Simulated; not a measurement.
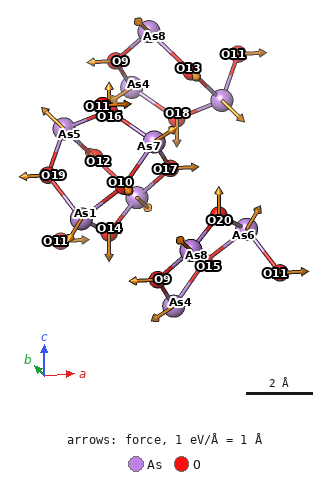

Starting geometry of crystalline As2O3 (set up in Fd-3m) with the computed forces as orange arrows. A ball-and-stick model of the atoms within 5.0 Å of the atom that moves most (axes of the conventional cell (4 times the calculation's cell)), seen slightly off an axis. Lengths and directions refer to the drawn axes.

All numbers below come from an electronic-structure code, DFT, PBE, plane-wave PAW, default files, scalar-relativistic.

Input file:
```yaml
crystal:
  lattice:
    - [0.0, 5.536715, 5.536715]
    - [5.536715, 0.0, 5.536715]
    - [5.536715, 5.536715, 0.0]
  atoms:
    - { symbol: As, position: [0.39721, 0.39721, 0.39721] }
    - { symbol: As, position: [0.44163, 0.85279, 0.85279] }
    - { symbol: As, position: [0.39721, 0.39721, 0.80837] }
    - { symbol: As, position: [0.85279, 0.44163, 0.85279] }
    - { symbol: As, position: [0.80837, 0.39721, 0.39721] }
    - { symbol: As, position: [0.85279, 0.85279, 0.85279] }
    - { symbol: As, position: [0.39721, 0.80837, 0.39721] }
    - { symbol: As, position: [0.85279, 0.85279, 0.44163] }
    - { symbol: O, position: [0.9226, 0.5774, 0.5774] }
    - { symbol: O, position: [0.3274, 0.6726, 0.3274] }
    - { symbol: O, position: [0.5774, 0.9226, 0.9226] }
    - { symbol: O, position: [0.6726, 0.3274, 0.6726] }
    - { symbol: O, position: [0.5774, 0.9226, 0.5774] }
    - { symbol: O, position: [0.3274, 0.3274, 0.6726] }
    - { symbol: O, position: [0.9226, 0.5774, 0.9226] }
    - { symbol: O, position: [0.6726, 0.6726, 0.3274] }
    - { symbol: O, position: [0.3274, 0.6726, 0.6726] }
    - { symbol: O, position: [0.5774, 0.5774, 0.9226] }
    - { symbol: O, position: [0.6726, 0.3274, 0.3274] }
    - { symbol: O, position: [0.9226, 0.9226, 0.5774] }
kpoints:
  mp_grid: { grid: [4, 4, 4] }
scf:
  occupations: { method: fermi_dirac, width: 0.01 }
hamiltonian:
  xc: pbe
  pseudopotentials: { kind: paw }
output:
  forces: true
  stress: true
  populations: true
  efg:
    quadrupole_moments_barn: { As: 0.311, O: -0.02558 }
    contact_densities: true
relax:
  f_tol: 0.02
  max_steps: 60
```

Run as
```bash
dft run input.yaml --threads 4 --pin off --max-ram 8192MiB --backend cpu --events-out ev --progress --plain --runs-dir out
```

### Is this structure relaxed? If not, where do the atoms go?

It isn't relaxed: the largest force vector, on As atoms, is 1.01 eV/Å. The atoms end up moving mostly along the starting forces (cosine between the two patterns 0.95). The largest moves, 0.057 Å, are those of 12 atoms (O9, O10, O11, O12 and others). O17 goes along +a. By element the largest moves are O 0.057 Å, As 0.031 Å. The cell doesn't change. Near-neighbour distances that change, for instance: As1–O10 1.786 → 1.826 Å. The space group stays Fd-3m (No. 227). Over 4 accepted moves (5 points after the start) the energy falls by 0.425 eV per cell of the calculation. Largest force component: 0.92 eV/Å at the start, 0.0028 eV/Å at the end. 1 step only repeated the SCF at the same geometry. Cost: 51 s on 4 threads of Arm Neoverse N1, with other jobs on the host, peak memory 1.2 GiB.
